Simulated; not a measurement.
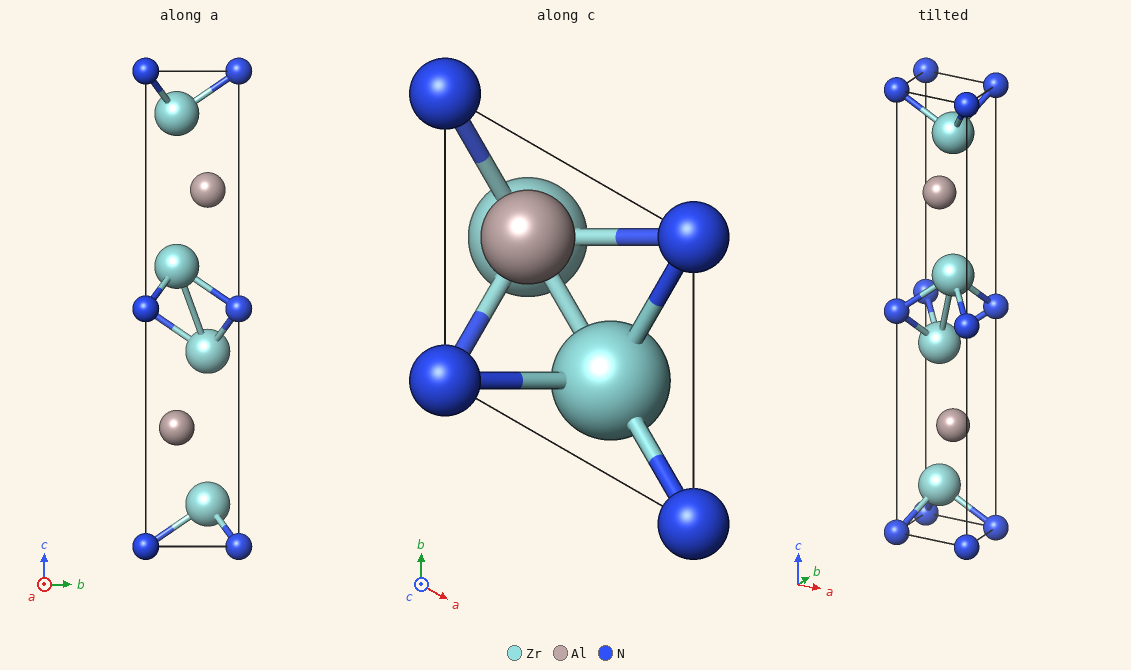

Ball-and-stick representation of a periodic structure, projected along the a axis, along the c axis and slightly off an axis. The edges of the conventional unit cell are marked.

Give a description of the structure.

The structure is one of Zr₂AlN. It takes space group P6_3/mmc (No. 194) on a primitive hexagonal lattice. One cell contains 4 Zr, 2 Al, 2 N, 8 atoms in all.

Starting structure: a structure listed in the Materials Project. It is drawn as it came out of a relaxation with DFT PBE+D3(BJ), scalar-relativistic, plane waves, PAW.

The PBE+D3(BJ) cell relaxation behind this (8 atoms in its input) took 1.7 min (wall time) on one thread of Arm Neoverse V2, with a peak memory of 0.6 GiB. The host was shared, so the time is rough. The program was a development build.
